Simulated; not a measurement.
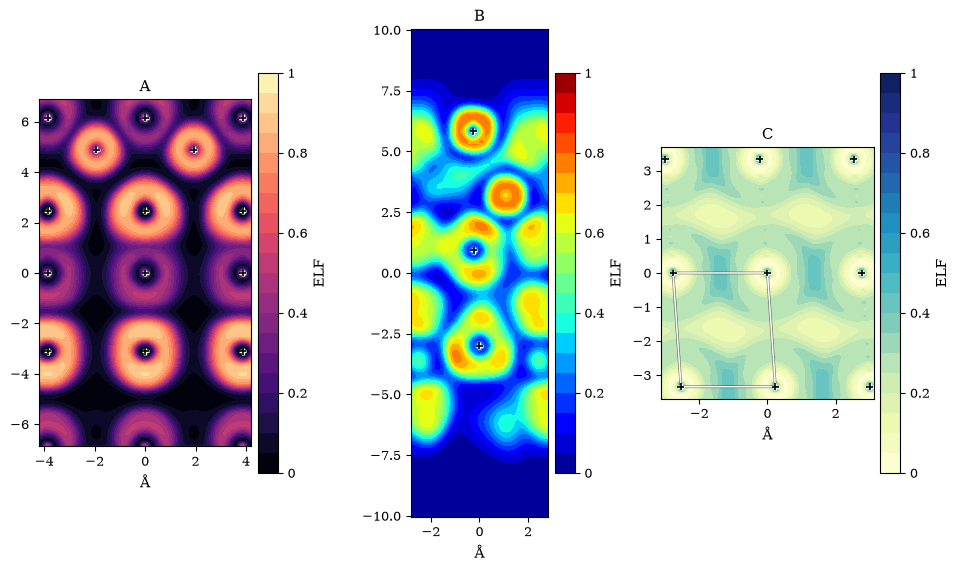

The electron localisation function of 3 systems, each on a plane through atoms (crosses mark nuclei in the plane).

These are results of DFT PBEsol, scalar-relativistic, plane waves, PAW, not measurements.

System 1: NbAs$_{2}$ (slab), the (11̄0) plane of the calculation cell, a cut from vacuum to vacuum. Not relaxed (largest force component 1.5 eV/Å).

System 2: Ga, the (010) plane of the conventional cell. Space group C2/c; changed on purpose from its base cell (volume × 1.03, shape and atoms relaxed).

System 3: Bi$_{2}$S$_{2}$O, the (100) plane of the conventional cell. Space group P4/nmm; a structure from a database of computed crystals, not necessarily the ambient phase; changed on purpose from its base cell (volume × 0.91, shape and atoms relaxed); computed pressure about 7 GPa in this cell.

```
Bi S O
1.0
     3.86625    0.00000    0.00000
     0.00000    3.86625    0.00000
     0.00000    0.00000   13.05989
Bi S O
4 4 2
Direct
  0.00000 0.50000 0.87485
  0.50000 0.00000 0.12515
  0.50000 0.00000 0.59666
  0.00000 0.50000 0.40334
  0.50000 0.00000 0.88758
  0.00000 0.50000 0.11242
  0.00000 0.50000 0.68595
  0.50000 0.00000 0.31405
  0.00000 0.00000 0.50000
  0.50000 0.50000 0.50000
```

**Match each panel to its system.**

Panel A is system 3, Bi$_{2}$S$_{2}$O: the plane holds Bi, S and O. Bi–O (2.31 Å): the ELF peaks at about 0.85 in the valence shell of O, 0.6 Å from its nucleus, and drops to about 0.20 between the two atoms; no shared electron pair shows on this line. Panel B is system 1, NbAs$_{2}$: the plane holds As and Nb. Panel C is system 2, Ga: the plane holds Ga. Ga–Ga (2.77 Å): the ELF is about 0.45 at the midpoint.

Wall times: PBEsol fixed-volume relaxation (2 runs, 2 to 10 atoms), 70 to 88 s each on 1 to 2 threads of Arm Neoverse V2; PBEsol single point (12 atoms), 2.1 min on one thread of AMD EPYC 9R45 (Zen 5). Launch command of the longest: `dft run input.yaml --threads 1 --pin off --max-ram 2560MiB --backend cpu --events-out ev --progress --plain --runs-dir out`. This isn't a like-for-like benchmark. The hosts were shared, so the times are rough. The program was a development build.
